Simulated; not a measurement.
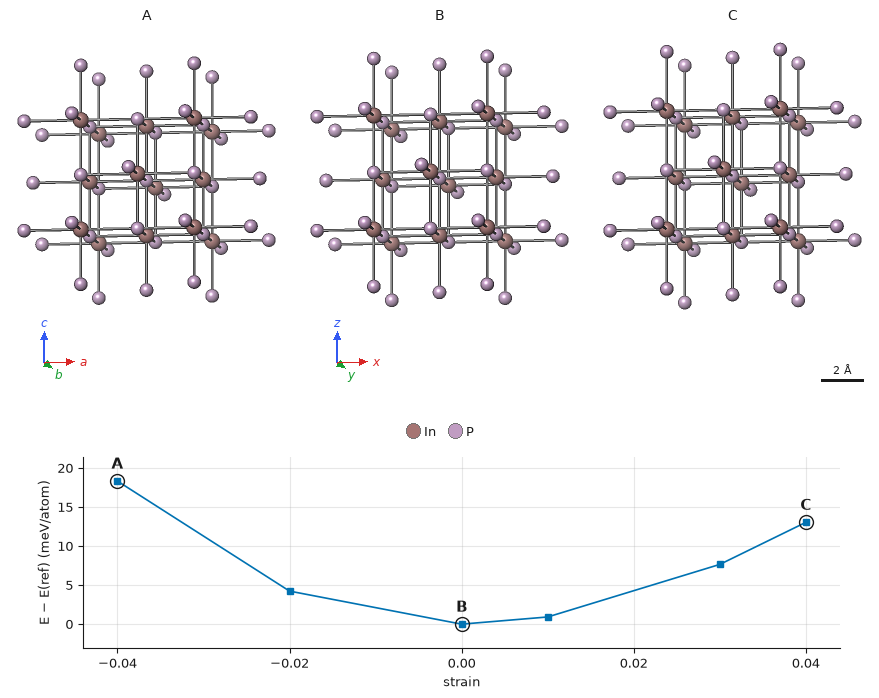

Solid InP (Fm-3m): the cell is strained along z alone, with the atoms kept at their fractional coordinates. x, y and z are the Cartesian axes of the input. The lettered frames are marked on the plot. Style: ball-and-stick. Shown: the conventional cell (4 times the calculation's cell), along the b axis, with a slight tilt. Lengths and directions refer to the drawn axes.

Theory: DFT PBE, scalar-relativistic, plane waves, PAW. (plane-wave cutoff 420 eV; k-point mesh 18 × 18 × 18; occupations gaussian; smearing width 0.15 eV; no spin polarisation). Energies (free energies at the smearing named) are counted from the relaxed crystal.

Read off the main features of the energy profile.

Of the computed points the lowest is at the strain 0.00, 0.0 meV/atom. At the ends of the scan the energy is 18.3 meV/atom (−0.04) and 13.0 meV/atom (0.04). The curvature at zero strain, (1/V) d²E/dε², is about 150 GPa; it is C₃₃ with clamped ions. The distortion takes the space group from Fm-3m to I4/mmm. At the strain −0.04 the cell of the drawing goes c 5.540 → 5.319 Å.

Time and hardware: 6 of the runs behind this (PBE single point; inputs of 2 atoms) took 15 to 21 s of wall time each (median 16 s), on 1 to 2 threads of Arm Neoverse V1 or Intel Xeon at 2.5 GHz (Skylake/Cascade Lake). The hosts were shared, so the times are rough. The program was a development build.
